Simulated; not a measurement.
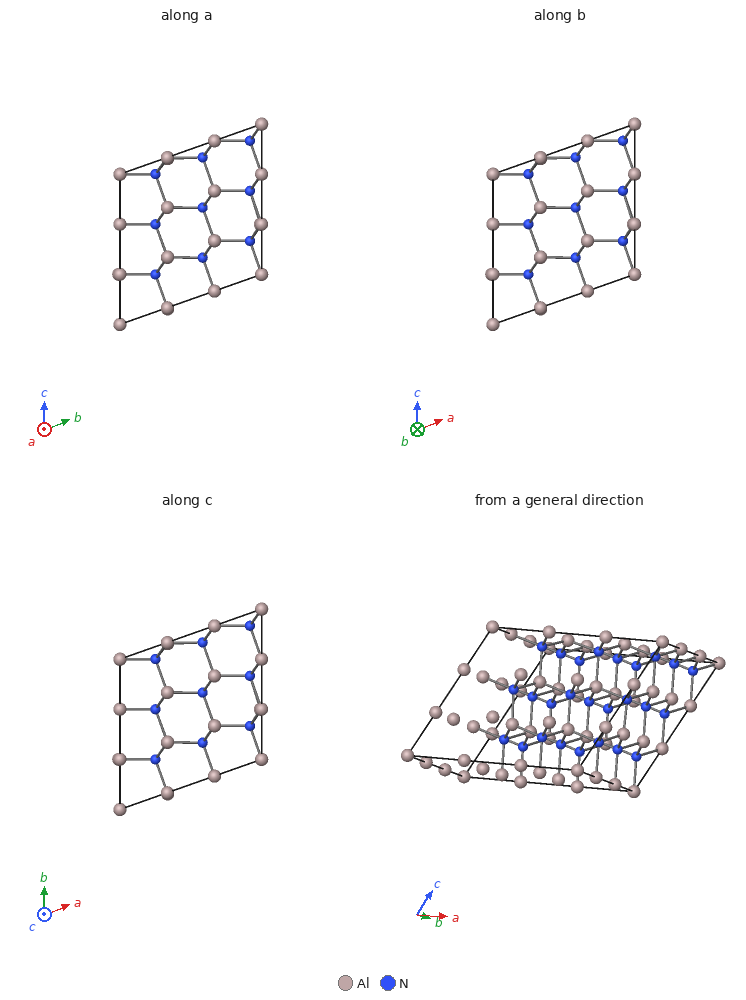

Structure drawing (ball-and-stick), viewed along the a axis, along the b axis, along the c axis and from a general direction. The wireframe shows the simulation cell.

The box has a = 9.34 Å, b = 9.34 Å, c = 9.34 Å, α = 60.00°, β = 60.00°, γ = 60.00°.

Connected in the drawing: Al–N up to 2.39 Å (cut-off distances).

The composition is Al27N26.

What kind of lattice is this?

Face-centred cubic.

To which atoms is each N bonded?

Each N has four Al in a tetrahedral arrangement at about 1.9 Å.

In how many dimensions do the bonds extend?

The bonds build a three-dimensional framework.

The cell started as a structure listed in the Materials Project, repeated into a supercell with a point defect put in. The atoms were relaxed in a fixed cell with DFT PBE, scalar-relativistic, plane waves, PAW.

Run time: the PBE relaxation behind this (53 atoms in its input) took 9 s (wall time) on 4 threads of Intel Xeon at 2.6 GHz (Ice Lake), with a peak memory of 0.71 GiB. The host was shared, and the program was a development build.
